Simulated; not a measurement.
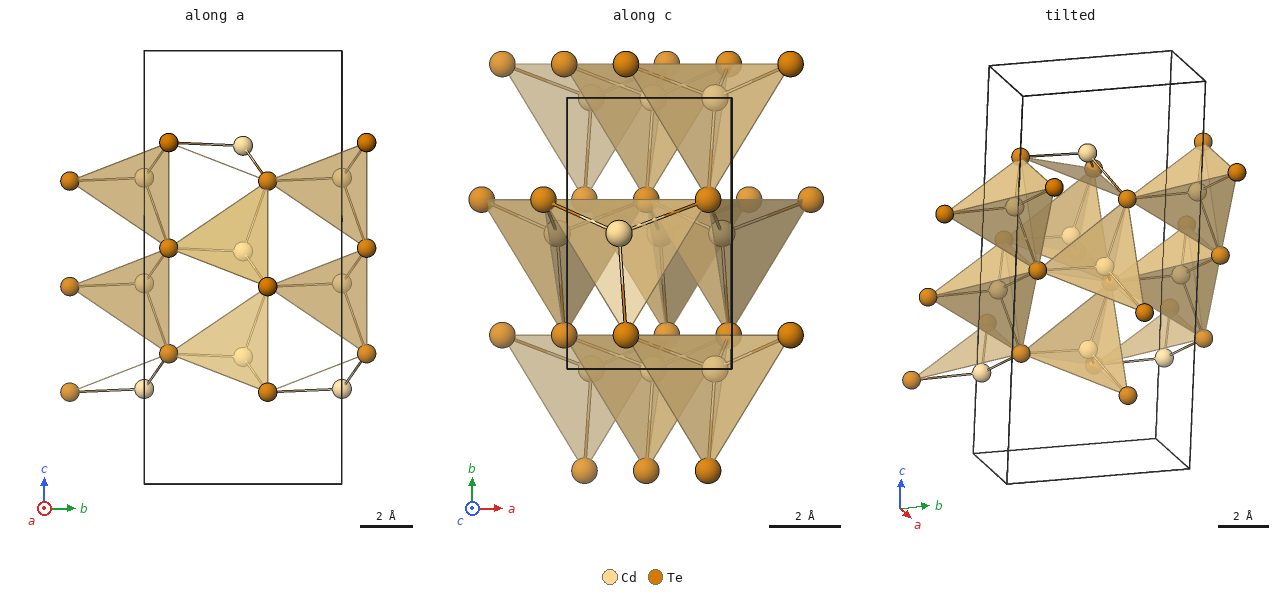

Polyhedral drawing of the structure, looking along the a axis, along the c axis and slightly off an axis. The box is the simulation cell; atoms on or close to its faces, edges and corners are drawn wherever they repeat. A few atoms beyond the faces are included. Cell: a = 4.676 Å, b = 7.637 Å, c = 16.870 Å, α = 90.00°, β = 82.50°, γ = 90.00°.

The stoichiometry is CdTe. The cell comprises 6 formula units: 6 Cd, 6 Te. Cd takes three kinds of site: two a cell with three Te in a trigonal pyramidal arrangement at about 2.9 Å; two a cell with four Te in a tetrahedral arrangement at about 2.9 Å; two a cell with four Te in a tetrahedral arrangement at about 2.9 Å. Te takes three kinds of site: two a cell with three Cd in a trigonal pyramidal arrangement at about 2.9 Å; two a cell with four Cd in a tetrahedral arrangement at about 2.9 Å; two a cell with four Cd in a tetrahedral arrangement at about 2.9 Å. The contacts within bonding distance build CdTe layers parallel to (001).

The initial geometry was a structure listed in the Materials Project. The crystal was then opened or pressed together across a cut. The program was used for an electronic-structure calculation on it.

At this level of theory the cell isn't at rest (force components up to 0.7 eV/Å), so its distances can differ from those at equilibrium, the more so the softer the solid.

Cost: the PBE single point behind this (12 atoms in its input) took 99 s (wall time) on 2 threads of Intel Xeon Platinum 8375C (Ice Lake), with a peak memory of 2.2 GiB. Launch command: `dft run input.yaml --threads 2 --pin off --max-ram 5120MiB --backend cpu --events-out ev --progress --plain --runs-dir out`. The host was shared with other jobs. The program was a development build.
